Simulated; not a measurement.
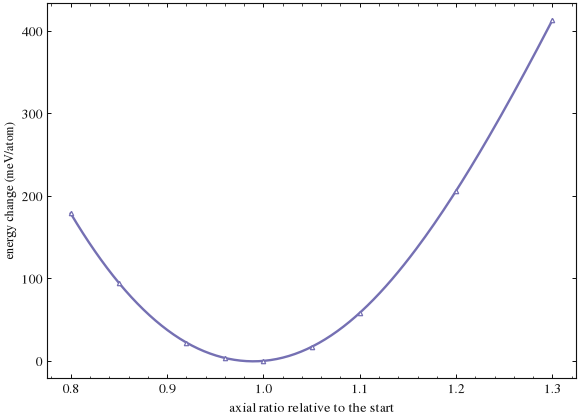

The plot gives the computed energy change against relative axial ratio for TiAl, space group P-6m2 (No. 187).

The given structure:
```yaml
crystal:
  lattice:
    - [2.86726, 0.00000, 0.00000]
    - [-1.43363, 2.48312, 0.00000]
    - [0.00000, 0.00000, 4.67808]
  atoms:
    - { symbol: Ti, position: [0.00000, 0.00000, 0.00000] }
    - { symbol: Al, position: [0.33333, 0.66667, 0.50000] }
```

Method: deformation of a crystal at fixed volume, lengths along the axis scaled against those across it, fractional coordinates fixed, by plane-wave density functional theory with PAW datasets, free energies less that of the undisturbed cell, pressure positive in compression; scalar-relativistic. Level: PBEsol, no spin polarisation.

wave cutoff 420 eV; k mesh 21×21×12; occupations Gaussian; smearing width 0.15 eV; k shift (0, 0, 0) (mesh steps); start as given; path axial; axis direction (0, 0, 1) (Cartesian unit vector).

From this curve and the settings, what does the calculation give for the pressure at the same points?

The pressure goes from 1.916 GPa at relative axial ratio 0.80 to 2.466 GPa at 1.30, not monotonically, with a low of −3.106 GPa at 1.05, and changes sign near 0.86 and 1.23.

```
axial ratio relative to the start  pressure (GPa)
                             0.80           1.916
                             0.85           0.360
                             0.92          -1.471
                             0.96          -2.264
                             1.00          -2.825
                             1.05          -3.106
                             1.10          -2.838
                             1.20          -0.889
                             1.30           2.466
```

Note: reference crystal is not relaxed; the atomic fractions, and in a volume scan the shape, are frozen while scaling, which makes layered, chain and framework solids too stiff.

Time and hardware: 9 of the runs behind this (PBEsol single point; inputs of 2 atoms) took 11 to 41 s of wall time each (median 29 s), on one thread of AMD EPYC 7R43 (Zen 3) or Intel Xeon at 2.5 GHz (Skylake/Cascade Lake). Launch command: `dft run input.yaml --threads 1 --pin off --max-ram 2560MiB --backend cpu --events-out ev --progress --plain --runs-dir out`. The hosts were shared, so the times are rough. The program was a development build.
